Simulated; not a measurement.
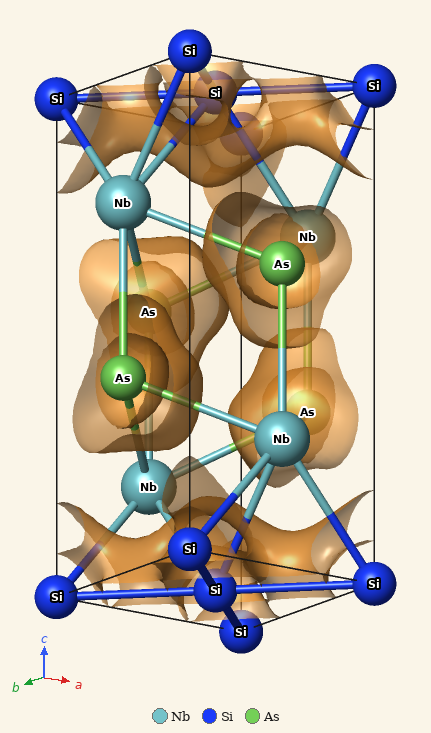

*NbSiAs. Isosurface of the ELF at 0.55 (orange), seen at an oblique angle. Only the valence region is drawn (cores and ρ < 0.01 e/Å³ removed). Sticks mark near contacts.*

Space group P4/nmm; changed on purpose from its base cell (equal strain along all axes, cell held, atoms relaxed: -6.0 %); computed pressure about 46 GPa in this cell.

All numbers below come from DFT PBEsol, scalar-relativistic, plane waves, PAW.

Core electrons are frozen (PAW), and the valence fields are smoothed inside the atomic spheres.

```
Nb Si As
1.0
     3.26726    0.00000    0.00000
     0.00000    3.26726    0.00000
     0.00000    0.00000    7.39981
Nb Si As
2 2 2
Cartesian
  1.6336 0.0000 1.8958
  0.0000 1.6336 5.5040
  0.0000 0.0000 0.0000
  1.6336 1.6336 0.0000
  1.6336 0.0000 4.4978
  0.0000 1.6336 2.9020
```

### Identify the bonds, lone pairs and shells in this picture.

The ELF exceeds this value in two regions wrapped around As (the valence shell of each) and sheets that run through the cell in two directions, counted in one cell of 6 atoms. Any copies at cell faces, edges or corners count once. Along the contacts the grid gives the following. Si–Si (2.31 Å): the ELF peaks at about 0.80 between the atoms. Nb–Si (2.50 Å): the ELF peaks at about 0.75 in the valence shell of Si, 0.9 Å from its nucleus, and is about 0.40 at the midpoint.

### Does the calculation give a band gap?

It has no gap at the Fermi level in this calculation.

The PBEsol relaxation behind this (6 atoms in its input) took 66 s of wall time on one thread of Arm Neoverse V1, with a peak memory of 0.49 GiB. Command: `dft run input.yaml --threads 1 --pin off --max-ram 2560MiB --backend cpu --events-out ev --progress --plain --runs-dir out`. The host was shared, so the time is rough. The program was a development build.
